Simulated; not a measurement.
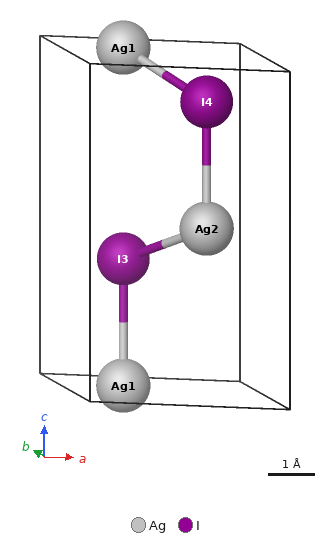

Fig. 1: The input geometry (ball-and-stick view of the cell of the calculation, seen slightly off an axis; atoms are numbered from 1 in the order of the input). An atom can appear more than once, as a periodic image. Near neighbours in the periodic cell (some may lie outside the picture): Ag has 4 I at 2.81 to 2.82 Å; I has 4 Ag at 2.81 to 2.82 Å.

# Single-point calculation of AgI

System: AgI (P6₃mc, 4 atoms in the cell).
Method: DFT PBE, spin-orbit coupling, plane waves, PAW.

The structure derives from an entry of the Crystallography Open Database. Figures and captions count atoms from 1; the log counts them from 0 in places.

The input:
```yaml
crystal:
  lattice:
    - [4.5800019196, -1.0e-10, 0.0]
    - [-2.2900009597, 3.9663980118, 0.0]
    - [0.0, 0.0, 7.5100005554]
  atoms:
    - { symbol: Ag, position: [0.3333333333, 0.6666666667, 0.0] }
    - { symbol: Ag, position: [0.6666666667, 0.3333333333, 0.5] }
    - { symbol: I, position: [0.3333333333, 0.6666666667, 0.375] }
    - { symbol: I, position: [0.6666666667, 0.3333333333, 0.875] }
basis:
  ecutwfc: 420
  ecutrho_ratio: 4
kpoints:
  mp_grid: { grid: [6, 6, 4] }
hamiltonian:
  xc: pbe
scf:
  occupations: { method: gaussian, width: 0.05 }
output:
  forces: true
  stress: true
  eigenvalues: true
  populations: true
  eigenstates:
    kpoints:
      - [0.0, 0.0, 0.0]
      - [0.008747159, -0.00437358, 0.0]
      - [-0.008747159, 0.00437358, 0.0]
      - [0.0, 0.007575262, 0.0]
      - [0.0, -0.007575262, 0.0]
      - [0.0, 0.0, 0.014343045]
      - [0.0, 0.0, -0.014343045]
      - [0.006185176, 0.002263931, 0.0]
      - [-0.006185176, -0.002263931, 0.0]
      - [0.006185176, -0.003092588, 0.010142064]
      - [-0.006185176, 0.003092588, -0.010142064]
      - [0.0, 0.005356519, 0.010142064]
      - [0.0, -0.005356519, -0.010142064]
      - [0.005050175, 0.001848492, 0.008280961]
      - [-0.005050175, -0.001848492, -0.008280961]
      - [0.0, 0.0, 0.0]
      - [0.008747159, -0.00437358, 0.0]
      - [-0.008747159, 0.00437358, 0.0]
      - [0.0, 0.007575262, 0.0]
      - [0.0, -0.007575262, 0.0]
      - [0.0, 0.0, 0.014343045]
      - [0.0, 0.0, -0.014343045]
      - [0.006185176, 0.002263931, 0.0]
      - [-0.006185176, -0.002263931, 0.0]
      - [0.006185176, -0.003092588, 0.010142064]
      - [-0.006185176, 0.003092588, -0.010142064]
      - [0.0, 0.005356519, 0.010142064]
      - [0.0, -0.005356519, -0.010142064]
      - [0.005050175, 0.001848492, 0.008280961]
      - [-0.005050175, -0.001848492, -0.008280961]
    de_dk: true
    e_range: [-1.169384796838, 1.169384796835]
magnetization:
  noncollinear: true
  spin_orbit: true
```

Machine: 8 threads of Arm Neoverse V2, 24 GiB of memory available, shared host.

Run as:
```bash
dft run input.yaml --threads 8 --pin off --max-ram 15360MiB --backend cpu --events-out ev --progress --plain --runs-dir out
```

Output:
```
Engine: dft, aarch64-unknown-linux-gnu
Pseudopotentials: kind: paw_fr
Pseudopotential: Ag, paw_fr, valence charge 19, recommended cutoff 420 eV (normal), Ag.paw#standard-fr
Pseudopotential: I, paw_fr, valence charge 17, recommended cutoff 420 eV (normal), I.paw#standard-fr
Functional definition: PBE
  parameter kappa = 0.804
  parameter beta = 0.06672455060314922
  exchange = pbe_x(kappa = kappa, mu = beta*pi^2/3)
  correlation = pbe_c(beta = beta)
non-collinear run that drives no moment, with spin-orbit: no starting moment large enough to seed its density (crystal.atoms[].spin), no starting occupations that ask for one, no magnetisation constraint and no magnetic field, so the semilocal B_xc is pinned to zero
Crystal: 4 atoms, lattice volume = 136.428 Å³
Basis set: ecut = 420 eV, 2683 PW (Γ), exchange–correlation on 64×64×108 points (8 copies of the dense FFT grid, shifted against one another)
Bands: 88, of which v1, the nominal top of the filled ones, is band 72 counted from 1 (71 counted from 0)
Symmetry: 12 space group operations + 12 with time reversal
Magnetic group: BNS 186.204 (UNI 1434), of the structure as read, at distance tolerance 5.1e-5 Å
k-points: 21 of 144 (time reversal used)
Projection manifold: j_resolved (fully-relativistic pseudo-atomic orbitals)
Non-local potential: Ag, projectors of the file, l = 0: 3, l = 1: 4, l = 2: 4, l = 3: 2
Non-local potential: I, projectors of the file, l = 0: 2, l = 1: 4, l = 2: 4, l = 3: 4
PAW form: soft (Blöchl's): semilocal exchange-correlation on the pseudo side does not see the compensation charge
PAW one-centre angular grid: Ag, 590 points (default); XC on 96 Gauss nodes
PAW one-centre angular grid: I, 590 points (default); XC on 96 Gauss nodes
Initial density: superposition of atomic densities (chi_scale 0.1, normalization cell, long waves kept (reshape's long-wave potential 0.00 eV rms))
Initial wavefunctions: pseudopotential atomic-orbital guess
Functional: x = pbe(κ = 0.804, μ = 0.2195149727645171), c = pbe(β = 0.06672455060314922)
SCF iter   1: F=—  HF=-30220.240278 eV  |F-HF|=—  |Δ(HF+E_count)|=         —  Δρ=4.63e-2  dr2=4.48e0  dr2_m=0.00e0 (ungated)  ethr=3.10e-3  |M|=0.00e0 ∫|m|=0.00e0 μB  |m|>n=0.0e0 m-floor=0.0e0 τ_xc=0.0e0  β_m=0.30  ⟨swp⟩=9.1  Hψ=9721  notcnv=0  defer=41
preconditioner: auto → Resta (q_TF=auto, 2.453 Å⁻¹)  ε∞=4.4  [insulator: Δε(μ)=0.847 eV  Ē_g=10.341 eV  σ=0.050 eV  W_gap=1.00  n_scr=34 (ndim 8)  ℏωp=19.1 eV  f_vac=0.196  D(μ)=0.00/eV (n_scr^D=0)  ε∞_Penn≈4.4]
spin=Noncollinear: Resta preconditioning applied to the charge; magnetization (m_x, m_y, m_z) channels mix plain (no charge-response kernel on spin).
SCF iter   2: F=—  HF=-30219.144867 eV  |F-HF|=—  |Δ(HF+E_count)|=    1.10e0  Δρ=2.27e-2  dr2=1.35e0  dr2_m=0.00e0 (ungated)  ethr=3.10e-3  |M|=0.00e0 ∫|m|=0.00e0 μB  |m|>n=0.0e0 m-floor=0.0e0 τ_xc=0.0e0  β_m=0.45  ⟨swp⟩=3.0  Hψ=2798  notcnv=0  defer=230
SCF iter   3: F=—  HF=-30218.734483 eV  |F-HF|=—  |Δ(HF+E_count)|=   4.10e-1  Δρ=7.14e-3  dr2=6.54e-2  dr2_m=0.00e0 (ungated)  ethr=1.87e-3  |M|=0.00e0 ∫|m|=0.00e0 μB  |m|>n=0.0e0 m-floor=0.0e0 τ_xc=0.0e0  β_m=0.66  ⟨swp⟩=3.0  Hψ=2633  notcnv=0  defer=230
SCF iter   4: F=—  HF=-30218.724537 eV  |F-HF|=—  |Δ(HF+E_count)|=   9.95e-3  Δρ=1.67e-3  dr2=6.42e-3  dr2_m=0.00e0 (ungated)  ethr=9.08e-5  |M|=0.00e0 ∫|m|=0.00e0 μB  |m|>n=0.0e0 m-floor=0.0e0 τ_xc=0.0e0  β_m=0.71  ⟨swp⟩=2.1  Hψ=3610  notcnv=0  defer=226
SCF iter   5: F=—  HF=-30218.724469 eV  |F-HF|=—  |Δ(HF+E_count)|=   6.73e-5  Δρ=6.25e-4  dr2=1.03e-3  dr2_m=0.00e0 (ungated)  ethr=8.92e-6  |M|=0.00e0 ∫|m|=0.00e0 μB  |m|>n=0.0e0 m-floor=0.0e0 τ_xc=0.0e0  β_m=0.86  ⟨swp⟩=3.0  Hψ=3202  notcnv=0  defer=226
SCF iter   6: F=—  HF=-30218.724943 eV  |F-HF|=—  |Δ(HF+E_count)|=   4.73e-4  Δρ=1.42e-4  dr2=7.06e-5  dr2_m=0.00e0 (ungated)  ethr=1.44e-6  |M|=0.00e0 ∫|m|=0.00e0 μB  |m|>n=0.0e0 m-floor=0.0e0 τ_xc=0.0e0  β_m=0.93  ⟨swp⟩=2.0  Hψ=2378  notcnv=0  defer=226
SCF iter   7: F=—  HF=-30218.725069 eV  |F-HF|=—  |Δ(HF+E_count)|=   1.26e-4  Δρ=7.20e-5  dr2=8.16e-6  dr2_m=0.00e0 (ungated)  ethr=9.80e-8  |M|=0.00e0 ∫|m|=0.00e0 μB  |m|>n=0.0e0 m-floor=0.0e0 τ_xc=0.0e0  β_m=0.96  ⟨swp⟩=2.0  Hψ=2378  notcnv=0  defer=226
SCF iter   8: F=—  HF=-30218.725074 eV  |F-HF|=—  |Δ(HF+E_count)|=   5.34e-6  Δρ=1.44e-5  dr2=3.43e-7  dr2_m=0.00e0 (ungated)  ethr=1.13e-8  |M|=0.00e0 ∫|m|=0.00e0 μB  |m|>n=0.0e0 m-floor=0.0e0 τ_xc=0.0e0  β_m=0.98  ⟨swp⟩=2.9  Hψ=3022  notcnv=0  defer=226
SCF iter   9: F=—  HF=-30218.725225 eV  |F-HF|=—  |Δ(HF+E_count)|=   1.51e-4  Δρ=2.91e-6  dr2=2.02e-8  dr2_m=0.00e0 (ungated)  ethr=4.76e-10  |M|=0.00e0 ∫|m|=0.00e0 μB  |m|>n=0.0e0 m-floor=0.0e0 τ_xc=0.0e0  β_m=0.99  ⟨swp⟩=2.0  Hψ=2402  notcnv=0  defer=226
SCF iter  10: F=—  HF=-30218.725225 eV  |F-HF|=—  |Δ(HF+E_count)|=   7.36e-8  Δρ=8.47e-7  dr2=1.32e-9  dr2_m=0.00e0 (ungated)  ethr=2.80e-11  |M|=0.00e0 ∫|m|=0.00e0 μB  |m|>n=0.0e0 m-floor=0.0e0 τ_xc=0.0e0  β_m=1.00  ⟨swp⟩=2.0  Hψ=2798  notcnv=0  defer=226
SCF iter  11: F=—  HF=-30218.725225 eV  |F-HF|=—  |Δ(HF+E_count)|=   3.13e-9  Δρ=3.94e-7  dr2=2.10e-10  dr2_m=0.00e0 (ungated)  ethr=1.84e-12  |M|=0.00e0 ∫|m|=0.00e0 μB  |m|>n=0.0e0 m-floor=0.0e0 τ_xc=0.0e0  β_m=1.00  ⟨swp⟩=2.0  Hψ=2798  notcnv=0  defer=226
SCF iter  12: F=—  HF=-30218.725225 eV  |F-HF|=—  |Δ(HF+E_count)|=  3.20e-10  Δρ=1.17e-7  dr2=2.05e-11  dr2_m=0.00e0 (ungated)  ethr=1.00e-12  |M|=0.00e0 ∫|m|=0.00e0 μB  |m|>n=0.0e0 m-floor=0.0e0 τ_xc=0.0e0  β_m=0.94  ⟨swp⟩=2.1  Hψ=2439  notcnv=0  defer=226
SCF iter  13: F=-30218.725225 eV  HF=-30218.725225 eV  |F-HF|=7.28e-12  |Δ(HF+E_count)|=  2.18e-11  Δρ=4.06e-8  dr2=2.57e-12  dr2_m=0.00e0 (ungated)  ethr=1.00e-12  |M|=0.00e0 ∫|m|=0.00e0 μB  |m|>n=0.0e0 m-floor=0.0e0 τ_xc=0.0e0  ⟨swp⟩=14.7  Hψ=11006  notcnv=0
SCF 1 converged in 13 iterations: F = -30218.725225 eV  dr2 = 2.57e-12
  greatest PAW one-centre occupation: 1.000 electrons in one spin orbital (limit 2), on the Ag atom at site 1 (counted from 0), in its partial waves of l = 0
```

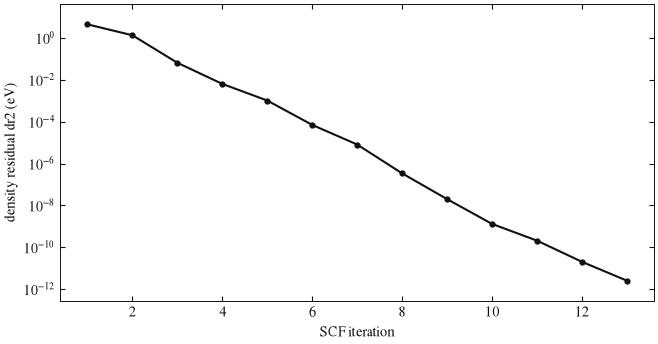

Fig. 2: Convergence of the self-consistent field: density residual dr2 against the SCF iteration. The residual falls at every step.

```
NSCF: frozen V_eff on 30 k-points
SCF converged after 13 iterations
Magnetization: |M| = 0.0000 μB,  M = (+0.0000, +0.0000, +0.0000) μB
Absolute magnetization: 0.0000 μB (∫|m|)
  site 0: m = (+0.0000, +0.0000, +0.0000) μB, |m| = 0.0000 μB  (R = 1.16 Å)
  site 1: m = (+0.0000, +0.0000, +0.0000) μB, |m| = 0.0000 μB  (R = 1.16 Å)
  site 2: m = (+0.0000, +0.0000, +0.0000) μB, |m| = 0.0000 μB  (R = 1.16 Å)
  site 3: m = (+0.0000, +0.0000, +0.0000) μB, |m| = 0.0000 μB  (R = 1.16 Å)
Free energy (F): -30218.725225 eV
Harris-Foulkes:  -30218.725225 eV  (|F-HF|=7.28e-12)
Internal energy: -30218.725225 eV  (E = F + TS)
E sigma→0 (E₀):  -30218.725225 eV
Fermi energy:    7.669929 eV
--- Per-component energies (eV) ---
  E_band       = -1556.910979
  E_kinetic    = 1435.053190
  E_local      = -11023.823338  (includes V_loc(G=0)·N_el)
  E_nonlocal   = -17.810147
  E_hartree    = 5218.948596
  E_xc         = -623.770739
  E_vxc        = -723.970760  (∫ρ·V_xc dr)
  E_paw        = -17451.954499  (= ΣΔE_a)
  E_vpaw       = -1664.257584  (= ΣTr[D̂ρ^β])
  E_aug_tail   = 0.000596  (compensation charges beyond the density's cutoff)
  E_ewald      = -7755.368883
  E_smearing   = -0.000000  (= −TS)
  E_closure    = 0.000000  (closes the sum)
  Σ components = -30218.725225   (vs F -30218.725225, Δ=0.00e0)
--- Forces (eV/Å), atoms counted from 1 ---
  atom   1  Ag     0.00000000     0.00000000     0.02125706
  atom   2  Ag    -0.00000000     0.00000000     0.02125706
  atom   3  I      0.00000000    -0.00000000    -0.02125708
  atom   4  I     -0.00000000     0.00000000    -0.02125708
  max |Σ_I F_I| component: 5.49e-8 eV/Å
--- Stress (GPa, compression-positive) ---
        2.084789       0.000000       0.000000
        0.000000       2.084789       0.000000
        0.000000       0.000000       1.935616
  P = ⅓ Tr σ = 2.0351 GPa (20.351 kbar)
--- Band table (eV; the first three rows and the last of 21) ---
  k-point 0: bands = ["-83.6861", "-83.6861", "-83.6861", "-83.6861", "-50.7365", "-50.7365", "-50.7364", "-50.7364", "-45.6508", "-45.6508", "-45.6508", "-45.6508", "-45.6503", "-45.6503", "-45.6502", "-45.6502", "-38.9376", "-38.9376", "-38.9374", "-38.9374", "-38.9367", "-38.9367", "-38.9366", "-38.9366", "-37.2267", "-37.2267", "-37.2267", "-37.2267", "-37.2245", "-37.2245", "-37.2244", "-37.2244", "-37.2242", "-37.2242", "-37.2242", "-37.2242", "-5.9479", "-5.9479", "-5.6525", "-5.6525", "2.4819", "2.4819", "2.5021", "2.5021", "2.6092", "2.6092", "2.6274", "2.6274", "2.7235", "2.7235", "2.9300", "2.9300", "3.5650", "3.5650", "3.7515", "3.7515", "3.7609", "3.7609", "3.9611", "3.9611", "4.1113", "4.1113", "6.0088", "6.0088", "6.3295", "6.3295", "6.4289", "6.4289", "7.0502", "7.0502", "7.1005", "7.1005", "8.2393", "8.2393", "9.5088", "9.5088", "12.4769", "12.4769", "12.7171", "12.7171", "12.8160", "12.8160", "13.4494", "13.4494", "13.6241", "13.6241", "14.2167", "14.2167"]
  k-point 1: bands = ["-83.6861", "-83.6861", "-83.6861", "-83.6861", "-50.7365", "-50.7365", "-50.7364", "-50.7364", "-45.6508", "-45.6508", "-45.6508", "-45.6508", "-45.6503", "-45.6503", "-45.6502", "-45.6502", "-38.9376", "-38.9376", "-38.9375", "-38.9375", "-38.9367", "-38.9367", "-38.9366", "-38.9366", "-37.2267", "-37.2267", "-37.2267", "-37.2267", "-37.2245", "-37.2245", "-37.2244", "-37.2244", "-37.2242", "-37.2242", "-37.2242", "-37.2242", "-5.9064", "-5.9064", "-5.6976", "-5.6976", "2.4493", "2.4493", "2.4832", "2.4832", "2.6222", "2.6222", "2.6317", "2.6317", "2.7026", "2.7026", "2.8163", "2.8163", "3.6934", "3.6934", "3.7651", "3.7651", "3.7834", "3.7834", "3.9309", "3.9309", "4.3969", "4.3969", "6.0564", "6.0564", "6.0987", "6.0987", "6.4390", "6.4390", "6.6548", "6.6548", "6.9830", "6.9830", "8.9108", "8.9108", "9.5595", "9.5595", "12.3654", "12.3654", "12.6513", "12.6513", "12.7794", "12.7794", "13.2321", "13.2321", "13.3949", "13.3949", "13.5347", "13.5347"]
  k-point 2: bands = ["-83.6861", "-83.6861", "-83.6861", "-83.6861", "-50.7365", "-50.7365", "-50.7365", "-50.7365", "-45.6508", "-45.6508", "-45.6508", "-45.6508", "-45.6503", "-45.6503", "-45.6503", "-45.6503", "-38.9375", "-38.9375", "-38.9375", "-38.9375", "-38.9367", "-38.9367", "-38.9367", "-38.9367", "-37.2267", "-37.2267", "-37.2267", "-37.2267", "-37.2245", "-37.2245", "-37.2245", "-37.2245", "-37.2242", "-37.2242", "-37.2242", "-37.2242", "-5.8038", "-5.8038", "-5.8038", "-5.8038", "2.4390", "2.4390", "2.4390", "2.4390", "2.6585", "2.6585", "2.6585", "2.6585", "2.6913", "2.6913", "2.6913", "2.6913", "3.7604", "3.7604", "3.7604", "3.7604", "3.8581", "3.8581", "3.8581", "3.8581", "5.1741", "5.1741", "5.1741", "5.1741", "6.3342", "6.3342", "6.3342", "6.3342", "6.7069", "6.7069", "6.7069", "6.7069", "9.5350", "9.5350", "9.5350", "9.5350", "12.4993", "12.4993", "12.4993", "12.4993", "12.8646", "12.8646", "12.8646", "12.8646", "13.0143", "13.0143", "13.0143", "13.0143"]
  k-point 20: bands = ["-83.6861", "-83.6861", "-83.6861", "-83.6861", "-50.7365", "-50.7365", "-50.7365", "-50.7365", "-45.6509", "-45.6509", "-45.6509", "-45.6509", "-45.6503", "-45.6503", "-45.6503", "-45.6503", "-38.9376", "-38.9376", "-38.9375", "-38.9375", "-38.9368", "-38.9368", "-38.9367", "-38.9367", "-37.2267", "-37.2267", "-37.2266", "-37.2266", "-37.2246", "-37.2246", "-37.2245", "-37.2245", "-37.2242", "-37.2242", "-37.2241", "-37.2241", "-5.5777", "-5.5777", "-5.5723", "-5.5723", "2.4536", "2.4536", "2.5256", "2.5256", "2.7034", "2.7034", "2.8355", "2.8355", "2.9596", "2.9596", "3.1669", "3.1669", "3.4789", "3.4789", "3.8827", "3.8827", "3.8888", "3.8888", "3.9793", "3.9793", "4.1470", "4.1470", "4.2769", "4.2769", "4.8540", "4.8540", "5.0291", "5.0291", "5.7119", "5.7119", "5.7732", "5.7732", "10.7425", "10.7425", "10.8466", "10.8466", "12.4636", "12.4636", "12.6358", "12.6358", "12.6862", "12.6862", "12.9249", "12.9249", "15.0216", "15.0216", "15.1532", "15.1532"]
--- Löwdin populations: 4 sites ---
  site symbol       q [e]
     0     Ag     18.5326
     1     Ag     18.5326
     2      I     17.3307
     3      I     17.3307
  spilling = 0.003798 (of n_electrons = 72.000000)
```

File populations.tsv:
```
# site	symbol	l	j	q
# orbitals = lowdin
# n_electrons = 72.000000
# spilling = 0.003798
0	Ag	0_4S	0.5	1.997005
0	Ag	0_5S	0.5	0.587430
0	Ag	1_4P	0.5	1.999791
0	Ag	1_4P	1.5	3.999554
0	Ag	2_4D	1.5	3.981461
0	Ag	2_4D	2.5	5.967330
1	Ag	0_4S	0.5	1.997005
1	Ag	0_5S	0.5	0.587430
1	Ag	1_4P	0.5	1.999791
1	Ag	1_4P	1.5	3.999554
1	Ag	2_4D	1.5	3.981461
1	Ag	2_4D	2.5	5.967330
2	I	0_5S	0.5	1.917362
2	I	1_5P	0.5	1.839702
2	I	1_5P	1.5	3.574118
2	I	2_4D	1.5	3.999823
2	I	2_4D	2.5	5.999702
3	I	0_5S	0.5	1.917362
3	I	1_5P	0.5	1.839702
3	I	1_5P	1.5	3.574118
3	I	2_4D	1.5	3.999823
3	I	2_4D	2.5	5.999702
```

Results in brief:

- outcome: converged
- space group (tolerance 0.01 Å): P6₃mc (186)
- electrons treated: 72
- free energy: −30218.7252 eV
- Fermi energy: 7.670 eV
- gap on the k-point mesh: 1.14 eV
- net moment of the cell: 0.00 μB
- integrated absolute moment: 0.00 μB
- pressure: 2.04 GPa
- largest force (length of the vector): 0.021 eV/Å
- wall time: 31 s (CPU time 4 min)
- peak memory: 1.8 GiB
